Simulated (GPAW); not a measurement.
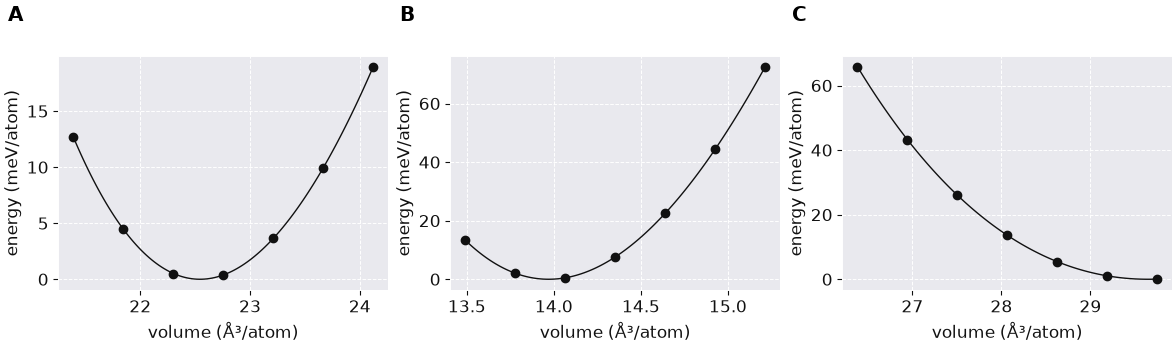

Each panel shows the energy against volume for one of these solids: HgSe, F-43m (No. 216); MoP, P-6m2 (No. 187); ZnSe, F-43m (No. 216).

How it was computed, with GPAW 26.7.0: PAW DFT in plane waves, on a grid or in atomic orbitals, no spin polarisation; energies at scaled volumes of the given cell, shape and fractions fixed, counted from the fit's minimum, third-order Birch-Murnaghan fit. Level: RPBE with D4.

Which panel belongs to which solid?

Answer. A is ZnSe (energy from 0.39 meV/atom to 18.96 meV/atom, V0 22.54 Å³/atom, B0 62.4 GPa); B is MoP (energy from 0.49 meV/atom to 72.54 meV/atom, V0 13.97 Å³/atom, B0 245 GPa); C is HgSe (energy from 0.05 meV/atom to 65.81 meV/atom, V0 29.65 Å³/atom, B0 46.2 GPa).

For HgSe, limits of the calculation: the fit and the printed pressures may not fully agree, or the minimum may lie near the end of the range; spin-orbit coupling left out, heavy elements.

For MoP, limits of the calculation: the atomic fractions, and in a volume scan the shape, are frozen while scaling, which makes layered, chain and framework solids too stiff.

Cost: 3 timed runs behind this (RPBE+D4 equation of state; inputs of 2 atoms) took 31 s to 2.7 min of wall time each, on one thread of AMD EPYC 9R45 (Zen 5) or Arm Neoverse V1. The hosts were shared with other jobs, which can slow a run.
